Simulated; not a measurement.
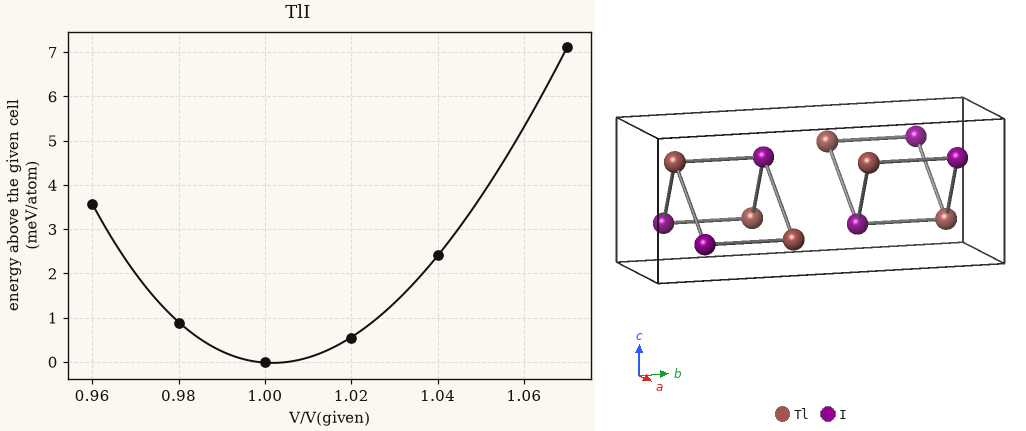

How it was computed, with an electronic-structure code: plane-wave density functional theory, PAW datasets, Gaussian smearing 0.05 eV: equation of state, the given cell scaled in volume with shape and atoms relaxed at each volume (as far as symmetry leaves them free); third-order Birch-Murnaghan fit. Level: r2SCAN, no spin polarisation.

PAW set soft_2; wave cutoff 500 eV; k mesh 6×6×4; symmetry use detected.

Starting cell:
```
CELL_PARAMETERS angstrom
2.33859 -6.53014 0.00000
2.33859 6.53014 0.00000
0.00000 0.00000 5.25724
ATOMIC_POSITIONS crystal
Tl 0.60839 0.39161 0.25000
Tl 0.39161 0.60839 0.75000
I 0.86439 0.13561 0.25000
I 0.13561 0.86439 0.75000
```

Energy above the given cell against V/V(given) for TlI, space group Cmcm (No. 63). The conventional cell is drawn beside the plot.

V(given) is 40.14 Å³/atom.

A third-order Birch–Murnaghan fit gives V0 = 40.21 Å³/atom, B0 = 14.7 GPa. The energy above the given cell is 3.58 meV/atom at V/V(given) 0.96 and 7.11 meV/atom at 1.07; the lowest computed point is at V/V(given) 1.00 (0.00 meV/atom), and no other minimum shows among the points.

Wall times with 4 atoms in the input, where recorded: r2SCAN fixed-volume relaxation (5 runs), 40 to 56 s each; r2SCAN single point, 52 s. They ran on 4 threads of Intel Xeon Platinum 8259CL (Skylake/Cascade Lake). Each time covers all that its run computed. The hosts were shared, and the program was a development build.
